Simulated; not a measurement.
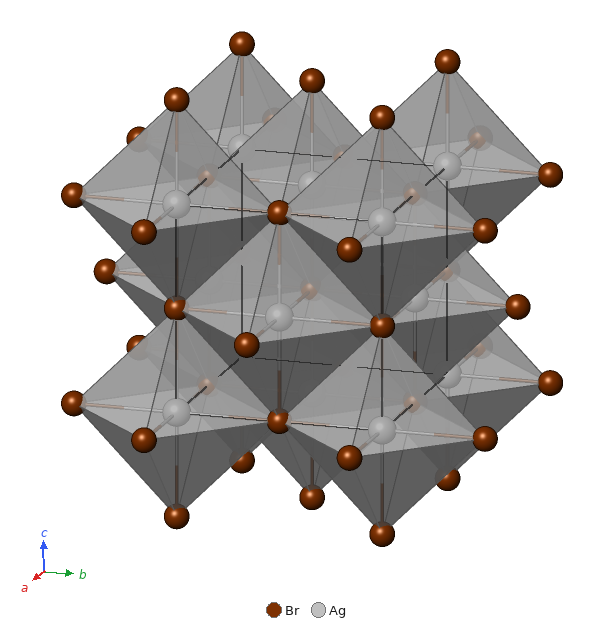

A polyhedral rendering, viewed slightly off an axis. The wireframe shows the drawn cell (a repeat of the simulation cell). A few atoms beyond the faces are included.

AgBr, a = 5.767 Å, b = 5.767 Å, c = 5.784 Å, α = 89.99°, β = 89.99°, γ = 89.99°. Strictly the space group is I4/mmm (No. 139, within 0.01 Å). It is a distorted form of a face-centred cubic structure, space group Fm-3m (No. 225) within 0.25 Å: rock salt (NaCl type). Its origin is a structure listed in the Materials Project. The cell was then strained or its atoms displaced on purpose. The program was used for an electronic-structure calculation on it.

This one geometry was computed with an electronic-structure code (DFT, plane waves, PAW) at three levels of theory: r2SCAN, HSE06 and PBE. It was relaxed with r2SCAN and then strained.

How does the band gap change with the level of theory?

PBE: a gap of 0.67 eV, indirect; r2SCAN: a gap of 1.28 eV, indirect; HSE06: a gap of 2.02 eV, indirect.

Collect the results in a table.

| level | cutoff (eV) | k-mesh of the run's cell | gap (eV) | pressure (GPa) |
| --- | --- | --- | --- | --- |
| r2SCAN | 500 | 6×6×4 | 1.28 | 0.3 |
| HSE06 | 420 | 4×4×4 | 2.02 | 1.3 |
| PBE | 420 | 6×6×4 | 0.67 | 1.5 |

Gaps are taken on the k-mesh, the band path or extra points of each run.

Wall times with 4 atoms in the input: PBE single point, 4.8 s; r2SCAN single point, 11 s; HSE06 single point, 1.9 min. They ran on 4 threads of Arm Neoverse N1. Launch command: `dft run input.yaml --threads 4 --pin off --max-ram 3686MiB --backend cpu --events-out ev --progress --plain --runs-dir out`. The times give a sense of scale, and aren't a controlled comparison. The hosts were shared, and the program was a development build.
